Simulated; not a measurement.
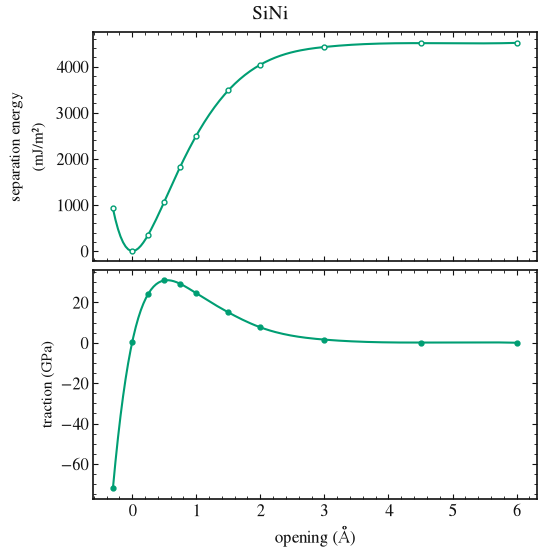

The picture above shows the separation energy and traction against opening for SiNi, space group Pnma (No. 62).

The given structure:
```xyz
16
Lattice="-5.0878 0.0000 0.0000 0.0000 -3.3578 0.0000 0.0000 0.0000 11.0557" Properties=species:S:1:pos:R:3 pbc="T T T"
Si   -3.4525   -0.8394    8.7702
Si   -3.4525   -0.8394    3.2424
Si   -4.1793   -2.5183    0.4785
Si   -4.1793   -2.5183    6.0063
Si   -0.9085   -0.8394   10.5772
Si   -0.9085   -0.8394    5.0494
Si   -1.6354   -2.5183    2.2855
Si   -1.6354   -2.5183    7.8133
Ni   -5.0405   -2.5183    9.3276
Ni   -5.0405   -2.5183    3.7998
Ni   -2.5912   -0.8394    1.0358
Ni   -2.5912   -0.8394    6.5637
Ni   -2.4966   -2.5183   10.0198
Ni   -2.4966   -2.5183    4.4920
Ni   -0.0473   -0.8394    1.7281
Ni   -0.0473   -0.8394    7.2559
```

Computed with an electronic-structure code: rigid opening of a crystal across a plane by lengthening cell vector c along the normal, one cut a cell, unrelaxed, by plane-wave density functional theory with PAW datasets, free energies less that of the undisturbed cell; scalar-relativistic. Level: PBEsol, no spin polarisation.

wave cutoff 420 eV; k mesh 8×12×4; occupations Gaussian; smearing width 0.15 eV; k shift (0, 0, 0) (mesh steps); start relaxed; height of the cut 0 (fraction of cell vector c).

What work of separation does the curve reach?

Answer. The energy levels off at about 4510 mJ/m², the work of separating the two rigid halves, or 2260 mJ/m² for each new face on average.

Does the undistorted structure sit at the bottom of the curve?

Answer. Yes: the energy rises on both sides of the starting structure, which is therefore a minimum along this path.

How does the traction vary with opening?

Answer. It goes from −72 GPa at opening −0.30 Å to 0 GPa at 6.00 Å, not monotonically, with a high of 31 GPa at 0.50 Å.

Limits of the calculation: no spin polarisation, a magnetic state may lie lower.

Time and hardware: 11 of the runs behind this (PBEsol single point; inputs of 16 atoms) needed 43 to 86 s of wall time each (median 59 s), on 2 threads of Intel Xeon 6975P-C (Granite Rapids). Launch command: `dft run input.yaml --threads 2 --pin off --max-ram 5120MiB --backend cpu --events-out ev --progress --plain --runs-dir out`. The hosts were shared, and the program was a development build.
